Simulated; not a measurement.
The structure in question:

```
CELL_PARAMETERS angstrom
3.77100 0.00000 0.00000
0.00000 3.77100 0.00000
0.00000 0.00000 6.11500
ATOMIC_POSITIONS crystal
Tl 0.00000 0.00000 0.00000
F 0.50000 0.50000 0.00000
Tl 0.50000 0.50000 0.50000
F 0.00000 0.00000 0.50000
```

Give a crystallographic description of this input.

The material is TlF. The lattice is body-centred tetragonal and the space group I4/mmm (No. 139). The cell holds 4 atoms (2 Tl, 2 F), Z = 2. The coordination, counted out to bonding distance, is Tl 6 and F 6.

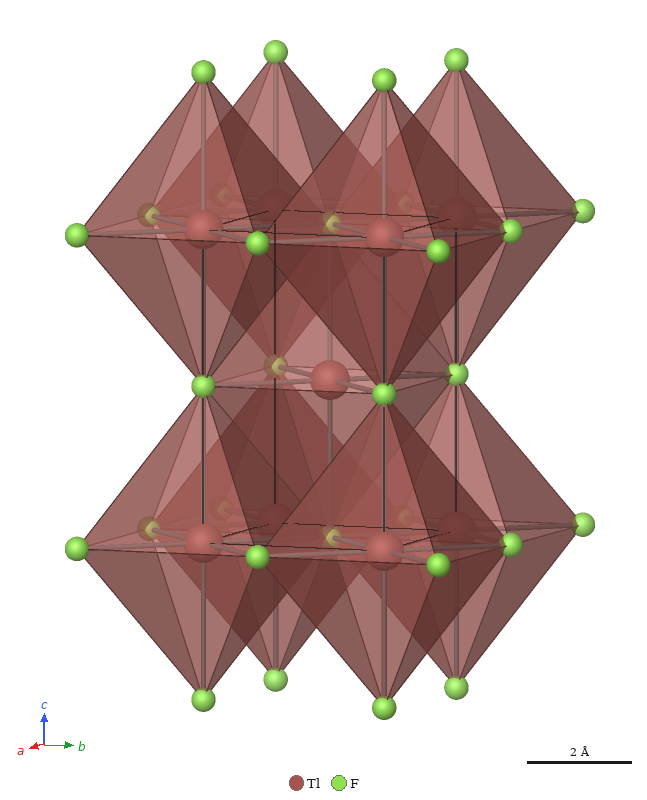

A polyhedral rendering, viewed slightly off an axis. The frame is the conventional unit cell; atoms at its boundary are shown with their periodic copies. A few atoms beyond the faces are included. Colours: thallium brown, fluorine green.

Origin of the cell: a structure as deposited in the Crystallography Open Database. Earlier steps of the study, as a rule a relaxation of our own, may have changed the cell and positions, so they can lie some per cent off the listed ones. It was run through an electronic-structure code as a DFT input.

Time and hardware: a run of the LDA single point behind this (2 atoms in its input) took 3.7 s of wall time on one thread of Arm Neoverse V2, with a peak memory of 0.32 GiB. Command: `dft run input.yaml --threads 1 --pin off --max-ram 2560MiB --backend cpu --events-out ev --progress --plain --runs-dir out`. The host was shared, and the program was a development build.
